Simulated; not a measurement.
Start from this file.

```
Sb Pd
1.0
     4.07000    0.00000    0.00000
    -2.03500    3.52472    0.00000
     0.00000    0.00000    5.58200
Sb Pd
2 2
Direct
  0.33333 0.66667 0.25000
  0.66667 0.33333 0.75000
  0.00000 0.00000 0.00000
  0.00000 0.00000 0.50000
```

> Summarise the structure in words.

The formula is SbPd. Its lattice is primitive hexagonal, its space group P6_3/mmc (No. 194). Prototype: nickel arsenide (NiAs) type. Counting shared atoms by their share gives 2 Sb, 2 Pd, or 4 atoms. Around each Sb lie six Pd at 2.73 Å. About every Pd there are six Sb and two Pd in a distorted cubic arrangement (2.73 Å to Sb, 2.79 Å to Pd). The bonds build a three-dimensional framework.

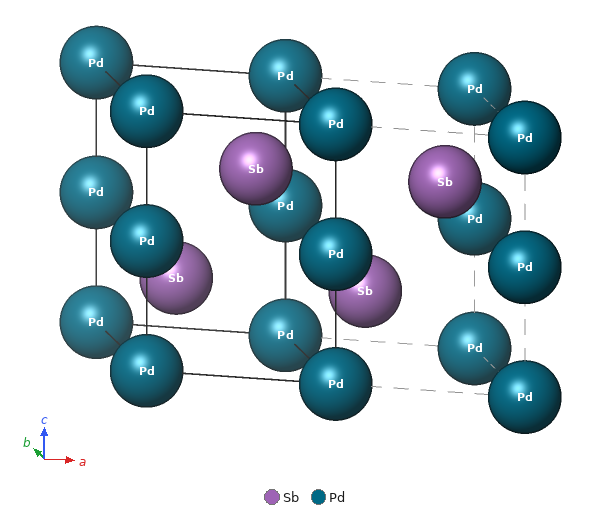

Spheres-only drawing of the structure, looking slightly off an axis. The picture spans 2×1×1 cells, one conventional unit cell being drawn with solid lines. Colours: antimony purple, palladium blue.

Provenance: a structure as deposited in the Crystallography Open Database. Earlier steps of the study may have refined or changed the cell and positions. A calculation with the program used it as input.

At this level of theory the cell isn't at rest (compressed, at 6 GPa), so its distances can differ from those at equilibrium, the more so the softer the solid.

The run behind this (4 atoms in its input) needed 36 s of wall time on one thread of Intel Xeon 6975P-C (Granite Rapids), with a peak memory of 0.83 GiB. Command: `dft run input.yaml --threads 1 --pin off --max-ram 4096MiB --backend cpu --events-out ev --progress --plain --runs-dir out`. The host was shared, so the time is rough. The program was a development build.
